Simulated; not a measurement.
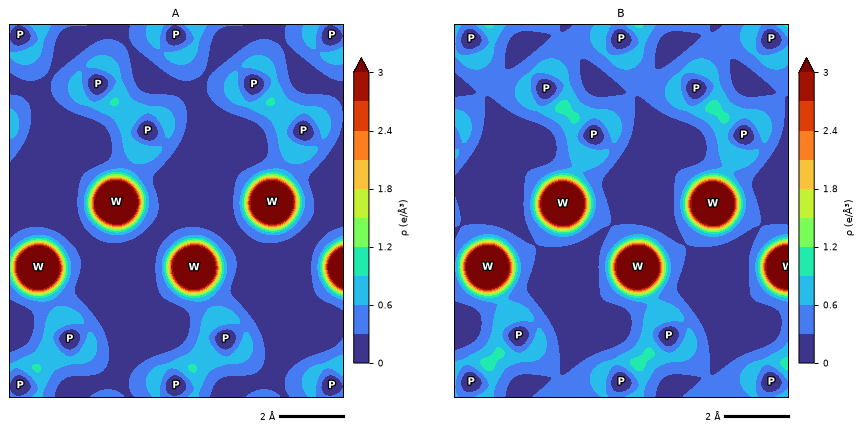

P2W. The valence electron density of two cells that differ in size and shape, on the (110) plane of each (indices in the axes of the calculation cell), at one length scale and on one colour scale: A has 14.5 Å³ an atom and B 13.2.

Space group Cmc2₁.

Level of theory: DFT PBEsol, scalar-relativistic, plane waves, PAW.

What changes from the larger cell to the smaller?

From the larger cell to the smaller, P–W goes from 2.48 to 2.39 Å, and the density at its midpoint from 0.55 to 0.63 e/Å³; P–P goes from 2.16 to 2.10 Å, and the density at its midpoint from 0.85 to 0.93 e/Å³; the pressure goes from 0.0 to 23 GPa.

Time and hardware: of two timed runs behind this, the shorter needed 1.9 min of wall time and the longer 2.7 min, on 2 threads of Intel Xeon Platinum 8488C (Sapphire Rapids). Shared hosts; development build.
